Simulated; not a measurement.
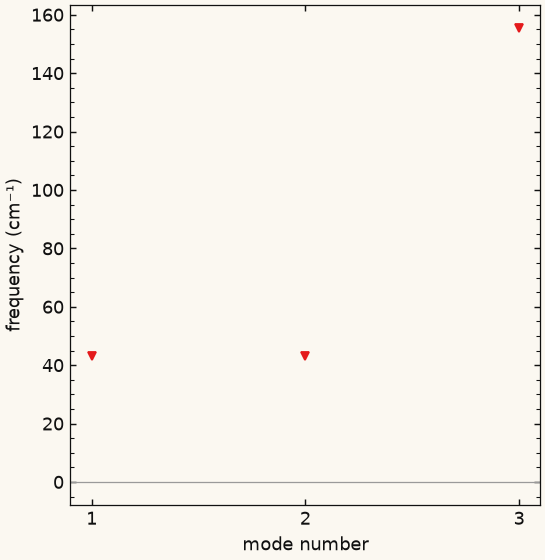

The figure shows the zone-centre optical phonon frequencies (the three acoustic modes are left out).

Calculation: harmonic phonon frequencies at the zone centre with atoms at rest in the given cell, without the long-range term of polar modes, the three translations left out, imaginary frequencies are negative; plane waves with PAW datasets, Γ-centred k mesh. Level: PBEsol, no spin polarisation.

### For which of these solids was it computed?
A. Au, P6_3/mmc (No. 194), 16.7 Å³/atom
B. Ru, P6_3/mmc (No. 194), 13.6 Å³/atom
C. GaN, P6_3mc (No. 186), 11.4 Å³/atom

A, Au: modes from 43.1 to 155.5 cm⁻¹. The others give: GaN, modes from 136.4 to 677.9 cm⁻¹; Ru, modes from 193.8 to 247.2 cm⁻¹.

For Au, limits of the calculation: metal sensitive to the k mesh.

For GaN, limits of the calculation: response not fully shown to be converged on the k mesh.

For Ru, limits of the calculation: metal sensitive to the k mesh.

Run times: 3 timed runs behind this (PBEsol phonon) needed 28 s to 5.4 min of wall time each, on one thread of AMD EPYC 9R45 (Zen 5) or Intel Xeon Platinum 8259CL (Skylake/Cascade Lake). The hosts were shared with other jobs. The program was a development build.
